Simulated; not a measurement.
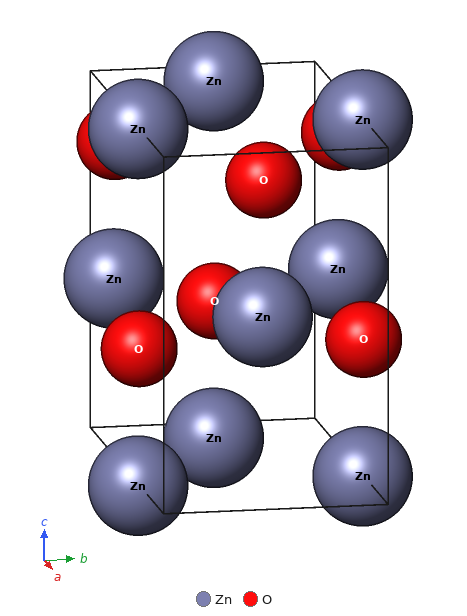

The crystal in a spheres-only representation, seen slightly off an axis. The lines enclose the conventional unit cell; boundary atoms appear with their images. Cell: a = 5.628 Å, b = 3.249 Å, c = 5.204 Å, α = 90.00°, β = 90.00°, γ = 90.00°.

Write a short crystallographic description.

The structure is one of ZnO. Space group Cm (No. 8), lattice base-centred monoclinic. Atoms per cell: 8 (4 Zn, 4 O). The coordination shell of Zn holds four O in a distorted tetrahedral arrangement at about 1.9 to 2.0 Å. The O atoms are each bonded to four Zn in a distorted tetrahedral arrangement at about 1.9 to 2.0 Å.

The cell started as a measured structure from the Crystallography Open Database. The cell was then strained or its atoms displaced on purpose. It was run through an electronic-structure code as a DFT input.

At this level of theory the run's own cell isn't at rest (compressed, at 6 GPa and force components up to 0.8 eV/Å), so its distances can differ from those at equilibrium, the more so the softer the solid.

The PBE single point behind this (4 atoms in its input) took 54 s on one thread of Intel Xeon at 2.5 GHz (Skylake/Cascade Lake), with a peak memory of 0.54 GiB. The host was shared with other jobs. The program was a development build.
